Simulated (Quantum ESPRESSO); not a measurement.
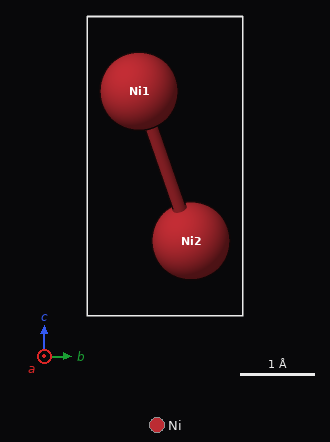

Figure 1. The structure as given in the input (ball-and-stick view of the cell of the calculation, along the a axis; atoms are numbered from 1 in the order of the input). An atom can appear more than once, as a periodic image. Near neighbours in the periodic cell (some may lie outside the picture): Ni has 12 Ni at 2.45 to 2.48 Å.

# Electronic-structure run of Ni

Ni (2 atoms in the cell), computed with Kohn-Sham DFT of a periodic cell, PBEsol, GBRV 1.5 PBEsol, spin-polarised (Quantum ESPRESSO 7.5).

The structure derives from a Materials Project entry.

Input file
```
&CONTROL
  calculation = 'scf'
  prefix = 'pwscf'
  outdir = './tmp'
  pseudo_dir = './pseudo'
  tprnfor = .true.
  tstress = .true.
  disk_io = 'low'
/
&SYSTEM
  ibrav = 0
  celldm(1) = 8
  nat = 2
  ntyp = 1
  ecutwfc = 45
  ecutrho = 360
  nbnd = 29
  occupations = 'smearing'
  smearing = 'fd'
  degauss = 0.00367493
  nspin = 2
  starting_magnetization(1) = 0.0556
/
&ELECTRONS
  conv_thr = 4d-10
  electron_maxstep = 120
  mixing_beta = 0.3
/
ATOMIC_SPECIES
Ni    58.6934 ni_pbesol_v1.4.uspp.F.UPF
CELL_PARAMETERS alat
  0.5782616029568   0.0000000000000   0.0000000000000
 -0.2891308014784   0.5007892382077   0.0000000000000
  0.0000000000000   0.0000000000000   0.9620613582003
ATOMIC_POSITIONS crystal
Ni     0.6666666667    0.3333333333    0.7500000000
Ni     0.3333333333    0.6666666667    0.2500000000
K_POINTS automatic
12 12 7 0 0 0
```

File bands.in
```
&CONTROL
  calculation = 'bands'
  prefix = 'pwscf'
  outdir = './tmp'
  pseudo_dir = './pseudo'
  disk_io = 'low'
  verbosity = 'high'
/
&SYSTEM
  ibrav = 0
  celldm(1) = 8
  nat = 2
  ntyp = 1
  ecutwfc = 45
  ecutrho = 360
  nbnd = 29
  occupations = 'smearing'
  smearing = 'fd'
  degauss = 0.00367493
  nspin = 2
  starting_magnetization(1) = 0.0556
/
&ELECTRONS
  conv_thr = 1d-08
  electron_maxstep = 120
  mixing_beta = 0.3
  diago_full_acc = .true.
  startingwfc = 'random'
/
ATOMIC_SPECIES
Ni    58.6934 ni_pbesol_v1.4.uspp.F.UPF
CELL_PARAMETERS alat
  0.5782616029568   0.0000000000000   0.0000000000000
 -0.2891308014784   0.5007892382077   0.0000000000000
  0.0000000000000   0.0000000000000   0.9620613582003
ATOMIC_POSITIONS crystal
Ni     0.6666666667    0.3333333333    0.7500000000
Ni     0.3333333333    0.6666666667    0.2500000000
K_POINTS crystal
60
 0.0000000000  0.0000000000  0.0000000000 1
 0.0625000000  0.0000000000  0.0000000000 1
 0.1250000000  0.0000000000  0.0000000000 1
 0.1875000000  0.0000000000  0.0000000000 1
 0.2500000000  0.0000000000  0.0000000000 1
 0.3125000000  0.0000000000  0.0000000000 1
 0.3750000000  0.0000000000  0.0000000000 1
 0.4375000000  0.0000000000  0.0000000000 1
 0.5000000000  0.0000000000  0.0000000000 1
 0.4583333333  0.0833333333  0.0000000000 1
 0.4166666667  0.1666666667  0.0000000000 1
 0.3750000000  0.2500000000  0.0000000000 1
 0.3333333333  0.3333333333  0.0000000000 1
 0.2962962963  0.2962962963  0.0000000000 1
 0.2592592593  0.2592592593  0.0000000000 1
 0.2222222222  0.2222222222  0.0000000000 1
 0.1851851852  0.1851851852  0.0000000000 1
 0.1481481481  0.1481481481  0.0000000000 1
 0.1111111111  0.1111111111  0.0000000000 1
 0.0740740741  0.0740740741  0.0000000000 1
 0.0370370370  0.0370370370  0.0000000000 1
 0.0000000000  0.0000000000  0.0000000000 1
 0.0000000000  0.0000000000  0.1250000000 1
 0.0000000000  0.0000000000  0.2500000000 1
 0.0000000000  0.0000000000  0.3750000000 1
 0.0000000000  0.0000000000  0.5000000000 1
 0.0625000000  0.0000000000  0.5000000000 1
 0.1250000000  0.0000000000  0.5000000000 1
 0.1875000000  0.0000000000  0.5000000000 1
 0.2500000000  0.0000000000  0.5000000000 1
 0.3125000000  0.0000000000  0.5000000000 1
 0.3750000000  0.0000000000  0.5000000000 1
 0.4375000000  0.0000000000  0.5000000000 1
 0.5000000000  0.0000000000  0.5000000000 1
 0.4666666667  0.0666666667  0.5000000000 1
 0.4333333333  0.1333333333  0.5000000000 1
 0.4000000000  0.2000000000  0.5000000000 1
 0.3666666667  0.2666666667  0.5000000000 1
 0.3333333333  0.3333333333  0.5000000000 1
 0.3030303030  0.3030303030  0.5000000000 1
 0.2727272727  0.2727272727  0.5000000000 1
 0.2424242424  0.2424242424  0.5000000000 1
 0.2121212121  0.2121212121  0.5000000000 1
 0.1818181818  0.1818181818  0.5000000000 1
 0.1515151515  0.1515151515  0.5000000000 1
 0.1212121212  0.1212121212  0.5000000000 1
 0.0909090909  0.0909090909  0.5000000000 1
 0.0606060606  0.0606060606  0.5000000000 1
 0.0303030303  0.0303030303  0.5000000000 1
 0.0000000000  0.0000000000  0.5000000000 1
 0.5000000000  0.0000000000  0.5000000000 1
 0.5000000000  0.0000000000  0.3750000000 1
 0.5000000000  0.0000000000  0.2500000000 1
 0.5000000000  0.0000000000  0.1250000000 1
 0.5000000000  0.0000000000  0.0000000000 1
 0.3333333333  0.3333333333  0.0000000000 1
 0.3333333333  0.3333333333  0.1250000000 1
 0.3333333333  0.3333333333  0.2500000000 1
 0.3333333333  0.3333333333  0.3750000000 1
 0.3333333333  0.3333333333  0.5000000000 1
```

Hardware: 2 threads of Intel Xeon @ 2.50GHz (Skylake/Cascade Lake), 96 GiB of memory available, shared host.

Command:
```bash
OMP_NUM_THREADS=1 mpirun -n 2 pw.x -nk 2 -in pw.in > pw.out
OMP_NUM_THREADS=1 mpirun -n 2 pw.x -nk 2 -in bands.in > bands.out
```

Log
```
This program is part of the open-source Quantum ESPRESSO suite
     for quantum simulation of materials; please cite
         "P. Giannozzi et al., J. Phys.:Condens. Matter 21 395502 (2009);
         "P. Giannozzi et al., J. Phys.:Condens. Matter 29 465901 (2017);
         "P. Giannozzi et al., J. Chem. Phys. 152 154105 (2020);
          URL
     in publications or presentations arising from this work. More details at

     Message from routine setup:
     using ibrav=0 with symmetry is DISCOURAGED, use correct ibrav instead

     K-points division:     npool     =       2
     Subspace diagonalization in iterative solution of the eigenvalue problem:
     a serial algorithm will be used

     G-vector sticks info
     --------------------
     sticks:   dense  smooth     PW     G-vecs:    dense   smooth      PW
     Sum         517     265     85                16451     5757    1099

     Using Slab Decomposition

     bravais-lattice index     =            0
     lattice parameter (alat)  =       8.0000  a.u.
     unit-cell volume          =     142.6435 (a.u.)^3
     number of atoms/cell      =            2
     number of atomic types    =            1
     number of electrons       =        36.00
     number of Kohn-Sham states=           29
     kinetic-energy cutoff     =      45.0000  Ry
     charge density cutoff     =     360.0000  Ry
     scf convergence threshold =      4.0E-10
     mixing beta               =       0.3000
     number of iterations used =            8  plain     mixing
     Exchange-correlation= SLA  PW   PSX  PSC
                           (   1   4  10   8   0   0   0)

     celldm(1)=   8.000000  celldm(2)=   0.000000  celldm(3)=   0.000000
     celldm(4)=   0.000000  celldm(5)=   0.000000  celldm(6)=   0.000000

     crystal axes: (cart. coord. in units of alat)
               a(1) = (   0.578262   0.000000   0.000000 )
               a(2) = (  -0.289131   0.500789   0.000000 )
               a(3) = (   0.000000   0.000000   0.962061 )

     reciprocal axes: (cart. coord. in units 2 pi/alat)
               b(1) = (  1.729321  0.998424 -0.000000 )
               b(2) = (  0.000000  1.996848  0.000000 )
               b(3) = (  0.000000 -0.000000  1.039435 )

     PseudoPot. # 1 for Ni read from file:
     ni_pbesol_v1.4.uspp.F.UPF
     Pseudo is Ultrasoft + core correction, Zval = 18.0
     Generated by new atomic code, or converted to UPF format
     Using radial grid of  865 points,  6 beta functions with:
                l(1) =   0
                l(2) =   0
                l(3) =   1
                l(4) =   1
                l(5) =   2
                l(6) =   2
     Q(r) pseudized with 10 coefficients,  rinner =    0.980   0.980   0.980
                                                       0.980   0.980

     atomic species   valence    mass     pseudopotential
     Ni               18.00    58.69340     Ni( 1.00)

     Starting magnetic structure
     atomic species   magnetization
     Ni              0.056

     24 Sym. Ops., with inversion, found (12 have fractional translation)

   Cartesian axes

     site n.     atom                  positions (alat units)
         1        Ni     tau(   1) = (   0.2891308   0.1669297   0.7215460  )
         2        Ni     tau(   2) = (  -0.0000000   0.3338595   0.2405153  )

     number of k points=    76  Fermi-Dirac smearing, width (Ry)=  0.0037
                       cart. coord. in units 2pi/alat
        k(    1) = (   0.0000000   0.0000000   0.0000000), wk =   0.0009921
        k(    2) = (   0.0000000   0.0000000   0.1484907), wk =   0.0019841
        k(    3) = (   0.0000000   0.0000000   0.2969814), wk =   0.0019841
        k(    4) = (   0.0000000   0.0000000   0.4454720), wk =   0.0019841
        k(    5) = (   0.0000000   0.1664040   0.0000000), wk =   0.0059524
        k(    6) = (   0.0000000   0.1664040   0.1484907), wk =   0.0119048
        k(    7) = (   0.0000000   0.1664040   0.2969814), wk =   0.0119048
        k(    8) = (   0.0000000   0.1664040   0.4454720), wk =   0.0119048
        k(    9) = (   0.0000000   0.3328080   0.0000000), wk =   0.0059524
        k(   10) = (   0.0000000   0.3328080   0.1484907), wk =   0.0119048
        k(   11) = (   0.0000000   0.3328080   0.2969814), wk =   0.0119048
        k(   12) = (   0.0000000   0.3328080   0.4454720), wk =   0.0119048
        k(   13) = (   0.0000000   0.4992120   0.0000000), wk =   0.0059524
        k(   14) = (   0.0000000   0.4992120   0.1484907), wk =   0.0119048
        k(   15) = (   0.0000000   0.4992120   0.2969814), wk =   0.0119048
        k(   16) = (   0.0000000   0.4992120   0.4454720), wk =   0.0119048
        k(   17) = (   0.0000000   0.6656160   0.0000000), wk =   0.0059524
        k(   18) = (   0.0000000   0.6656160   0.1484907), wk =   0.0119048
        k(   19) = (   0.0000000   0.6656160   0.2969814), wk =   0.0119048
        k(   20) = (   0.0000000   0.6656160   0.4454720), wk =   0.0119048
        k(   21) = (   0.0000000   0.8320200   0.0000000), wk =   0.0059524
        k(   22) = (   0.0000000   0.8320200   0.1484907), wk =   0.0119048
        k(   23) = (   0.0000000   0.8320200   0.2969814), wk =   0.0119048
        k(   24) = (   0.0000000   0.8320200   0.4454720), wk =   0.0119048
        k(   25) = (   0.0000000  -0.9984240   0.0000000), wk =   0.0029762
        k(   26) = (   0.0000000  -0.9984240   0.1484907), wk =   0.0059524
        k(   27) = (   0.0000000  -0.9984240   0.2969814), wk =   0.0059524
        k(   28) = (   0.0000000  -0.9984240   0.4454720), wk =   0.0059524
        k(   29) = (   0.1441101   0.2496060   0.0000000), wk =   0.0059524
        k(   30) = (   0.1441101   0.2496060   0.1484907), wk =   0.0119048
        k(   31) = (   0.1441101   0.2496060   0.2969814), wk =   0.0119048
        k(   32) = (   0.1441101   0.2496060   0.4454720), wk =   0.0119048
        k(   33) = (   0.1441101   0.4160100   0.0000000), wk =   0.0119048
        k(   34) = (   0.1441101   0.4160100   0.1484907), wk =   0.0238095
        k(   35) = (   0.1441101   0.4160100   0.2969814), wk =   0.0238095
        k(   36) = (   0.1441101   0.4160100   0.4454720), wk =   0.0238095
        k(   37) = (   0.1441101   0.5824140   0.0000000), wk =   0.0119048
        k(   38) = (   0.1441101   0.5824140   0.1484907), wk =   0.0238095
        k(   39) = (   0.1441101   0.5824140   0.2969814), wk =   0.0238095
        k(   40) = (   0.1441101   0.5824140   0.4454720), wk =   0.0238095
        k(   41) = (   0.1441101   0.7488180   0.0000000), wk =   0.0119048
        k(   42) = (   0.1441101   0.7488180   0.1484907), wk =   0.0238095
        k(   43) = (   0.1441101   0.7488180   0.2969814), wk =   0.0238095
        k(   44) = (   0.1441101   0.7488180   0.4454720), wk =   0.0238095
        k(   45) = (   0.1441101   0.9152220   0.0000000), wk =   0.0119048
        k(   46) = (   0.1441101   0.9152220   0.1484907), wk =   0.0238095
        k(   47) = (   0.1441101   0.9152220   0.2969814), wk =   0.0238095
        k(   48) = (   0.1441101   0.9152220   0.4454720), wk =   0.0238095
        k(   49) = (   0.2882202   0.4992120   0.0000000), wk =   0.0059524
        k(   50) = (   0.2882202   0.4992120   0.1484907), wk =   0.0119048
        k(   51) = (   0.2882202   0.4992120   0.2969814), wk =   0.0119048
        k(   52) = (   0.2882202   0.4992120   0.4454720), wk =   0.0119048
        k(   53) = (   0.2882202   0.6656160   0.0000000), wk =   0.0119048
        k(   54) = (   0.2882202   0.6656160   0.1484907), wk =   0.0238095
        k(   55) = (   0.2882202   0.6656160   0.2969814), wk =   0.0238095
        k(   56) = (   0.2882202   0.6656160   0.4454720), wk =   0.0238095
        k(   57) = (   0.2882202   0.8320200   0.0000000), wk =   0.0119048
        k(   58) = (   0.2882202   0.8320200   0.1484907), wk =   0.0238095
        k(   59) = (   0.2882202   0.8320200   0.2969814), wk =   0.0238095
        k(   60) = (   0.2882202   0.8320200   0.4454720), wk =   0.0238095
        k(   61) = (   0.2882202   0.9984240   0.0000000), wk =   0.0059524
        k(   62) = (   0.2882202   0.9984240   0.1484907), wk =   0.0119048
        k(   63) = (   0.2882202   0.9984240   0.2969814), wk =   0.0119048
        k(   64) = (   0.2882202   0.9984240   0.4454720), wk =   0.0119048
        k(   65) = (   0.4323303   0.7488180   0.0000000), wk =   0.0059524
        k(   66) = (   0.4323303   0.7488180   0.1484907), wk =   0.0119048
        k(   67) = (   0.4323303   0.7488180   0.2969814), wk =   0.0119048
        k(   68) = (   0.4323303   0.7488180   0.4454720), wk =   0.0119048
        k(   69) = (   0.4323303   0.9152220   0.0000000), wk =   0.0119048
        k(   70) = (   0.4323303   0.9152220   0.1484907), wk =   0.0238095
        k(   71) = (   0.4323303   0.9152220   0.2969814), wk =   0.0238095
        k(   72) = (   0.4323303   0.9152220   0.4454720), wk =   0.0238095
        k(   73) = (   0.5764404   0.9984240   0.0000000), wk =   0.0019841
        k(   74) = (   0.5764404   0.9984240   0.1484907), wk =   0.0039683
        k(   75) = (   0.5764404   0.9984240   0.2969814), wk =   0.0039683
        k(   76) = (   0.5764404   0.9984240   0.4454720), wk =   0.0039683

     Dense  grid:    16451 G-vectors     FFT dimensions: (  27,  27,  48)

     Smooth grid:     5757 G-vectors     FFT dimensions: (  20,  20,  36)

     Check: negative core charge=   -0.000008
     Generating pointlists ...
     new r_m :   0.2385 (alat units)  1.9083 (a.u.) for type    1

     Initial potential from superposition of free atoms

     starting charge      32.0000, renormalised to      36.0000
     Starting wfcs are   26 randomized atomic wfcs +    3 random wfcs

     Self-consistent Calculation

     iteration #  1     ecut=    45.00 Ry     beta= 0.30
     Davidson diagonalization with overlap
     ethr =  1.00E-02,  avg # of iterations =  5.8

     total energy              =    -673.99255954 Ry
     estimated scf accuracy    <      61.47188315 Ry

     total magnetization       =     0.33 Bohr mag/cell
     absolute magnetization    =     0.40 Bohr mag/cell

     iteration #  2     ecut=    45.00 Ry     beta= 0.30
     Davidson diagonalization with overlap
     ethr =  1.00E-02,  avg # of iterations =  3.0

     total energy              =    -685.77517813 Ry
     estimated scf accuracy    <       1.88001010 Ry

     total magnetization       =     0.86 Bohr mag/cell
     absolute magnetization    =     1.01 Bohr mag/cell

     iteration #  3     ecut=    45.00 Ry     beta= 0.30
     Davidson diagonalization with overlap
     ethr =  5.22E-03,  avg # of iterations =  2.1

     total energy              =    -686.15075807 Ry
     estimated scf accuracy    <       0.10783921 Ry

     total magnetization       =     1.44 Bohr mag/cell
     absolute magnetization    =     1.55 Bohr mag/cell

     iteration #  4     ecut=    45.00 Ry     beta= 0.30
     Davidson diagonalization with overlap
     ethr =  3.00E-04,  avg # of iterations =  2.7

     total energy              =    -686.17000831 Ry
     estimated scf accuracy    <       0.01279509 Ry

     total magnetization       =     1.31 Bohr mag/cell
     absolute magnetization    =     1.45 Bohr mag/cell

     iteration #  5     ecut=    45.00 Ry     beta= 0.30
     Davidson diagonalization with overlap
     ethr =  3.55E-05,  avg # of iterations =  2.5

     total energy              =    -686.17255190 Ry
     estimated scf accuracy    <       0.00079616 Ry

     total magnetization       =     1.35 Bohr mag/cell
     absolute magnetization    =     1.51 Bohr mag/cell

     iteration #  6     ecut=    45.00 Ry     beta= 0.30
     Davidson diagonalization with overlap
     ethr =  2.21E-06,  avg # of iterations =  2.8

     total energy              =    -686.17263964 Ry
     estimated scf accuracy    <       0.00004342 Ry

     total magnetization       =     1.34 Bohr mag/cell
     absolute magnetization    =     1.51 Bohr mag/cell

     iteration #  7     ecut=    45.00 Ry     beta= 0.30
     Davidson diagonalization with overlap
     ethr =  1.21E-07,  avg # of iterations =  1.0

     total energy              =    -686.17264095 Ry
     estimated scf accuracy    <       0.00003755 Ry

     total magnetization       =     1.35 Bohr mag/cell
     absolute magnetization    =     1.52 Bohr mag/cell

     iteration #  8     ecut=    45.00 Ry     beta= 0.30
     Davidson diagonalization with overlap
     ethr =  1.04E-07,  avg # of iterations =  1.0

     total energy              =    -686.17264101 Ry
     estimated scf accuracy    <       0.00001257 Ry

     total magnetization       =     1.35 Bohr mag/cell
     absolute magnetization    =     1.53 Bohr mag/cell

     iteration #  9     ecut=    45.00 Ry     beta= 0.30
     Davidson diagonalization with overlap
     ethr =  3.49E-08,  avg # of iterations =  1.2

     total energy              =    -686.17264182 Ry
     estimated scf accuracy    <       0.00000164 Ry

     total magnetization       =     1.35 Bohr mag/cell
     absolute magnetization    =     1.53 Bohr mag/cell

     iteration # 10     ecut=    45.00 Ry     beta= 0.30
     Davidson diagonalization with overlap
     ethr =  4.55E-09,  avg # of iterations =  1.5

     total energy              =    -686.17264202 Ry
     estimated scf accuracy    <       0.00000016 Ry

     total magnetization       =     1.35 Bohr mag/cell
     absolute magnetization    =     1.53 Bohr mag/cell

     iteration # 11     ecut=    45.00 Ry     beta= 0.30
     Davidson diagonalization with overlap
     ethr =  4.49E-10,  avg # of iterations =  1.5

     total energy              =    -686.17264205 Ry
     estimated scf accuracy    <          9.8E-09 Ry

     total magnetization       =     1.35 Bohr mag/cell
     absolute magnetization    =     1.53 Bohr mag/cell

     iteration # 12     ecut=    45.00 Ry     beta= 0.30
     Davidson diagonalization with overlap
     ethr =  2.73E-11,  avg # of iterations =  1.5

     total energy              =    -686.17264206 Ry
     estimated scf accuracy    <          1.3E-09 Ry

     total magnetization       =     1.35 Bohr mag/cell
     absolute magnetization    =     1.53 Bohr mag/cell

     iteration # 13     ecut=    45.00 Ry     beta= 0.30
     Davidson diagonalization with overlap
     ethr =  3.54E-12,  avg # of iterations =  1.5

     Magnetic moment per site  (integrated on atomic sphere of radius R)
     atom   1 (R=0.239)  charge= 16.6366  magn=  0.7152
     atom   2 (R=0.239)  charge= 16.6366  magn=  0.7152

     End of self-consistent calculation

     Number of k-points >= 100: set verbosity='high' to print the bands.

     the Fermi energy is    18.4040 ev

!    total energy              =    -686.17264206 Ry
     estimated scf accuracy    <          2.0E-12 Ry
     smearing contrib. (-TS)   =      -0.00249978 Ry
     internal energy E=F+TS    =    -686.17014229 Ry

     The total energy is F=E-TS. E is the sum of the following terms:
     one-electron contribution =    -376.29022092 Ry
     hartree contribution      =     211.79967163 Ry
     xc contribution           =     -70.40719523 Ry
     ewald contribution        =    -451.27239777 Ry

     total magnetization       =     1.35 Bohr mag/cell
     absolute magnetization    =     1.53 Bohr mag/cell

     convergence has been achieved in  13 iterations

     Forces acting on atoms (cartesian axes, Ry/au):

     atom    1 type  1   force =    -0.00000000   -0.00000000    0.00000000
     atom    2 type  1   force =     0.00000000    0.00000000    0.00000000

     Total force =     0.000000     Total SCF correction =     0.000000

     Computing stress (Cartesian axis) and pressure

          total   stress  (Ry/bohr**3)                   (kbar)     P=      -31.37
  -0.00011924  -0.00000000   0.00000000          -17.54       -0.00        0.00
  -0.00000000  -0.00011924  -0.00000000           -0.00      -17.54       -0.00
   0.00000000  -0.00000000  -0.00040126            0.00       -0.00      -59.03

=------------------------------------------------------------------------------=
   JOB DONE.
=------------------------------------------------------------------------------=
```

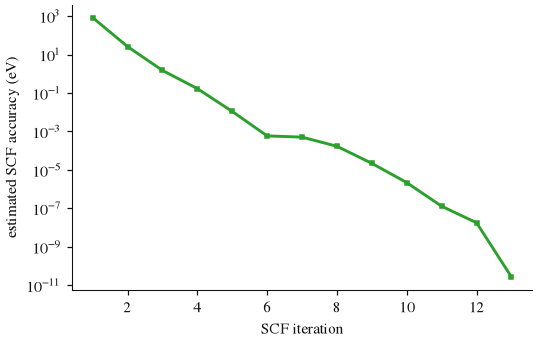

Figure 2. Convergence of the self-consistent field: estimated SCF accuracy against the iteration. The field takes 13 iterations in all.

Summary

| quantity | value |
| --- | --- |
| outcome | converged |
| space group (tolerance 0.01 Å) | P6₃/mmc (194) |
| electrons treated | 36 |
| free energy | −9335.8544 eV |
| Fermi energy | 18.404 eV |
| gap on the k-point mesh | none (metallic) |
| net moment of the cell | 1.35 μB |
| integrated absolute moment | 1.53 μB |
| pressure | −3.14 GPa |
| largest force (length of the vector) | under 0.001 eV/Å |
| wall time | 37 s (CPU time 72 s) |
| peak memory | 0.2 GiB |
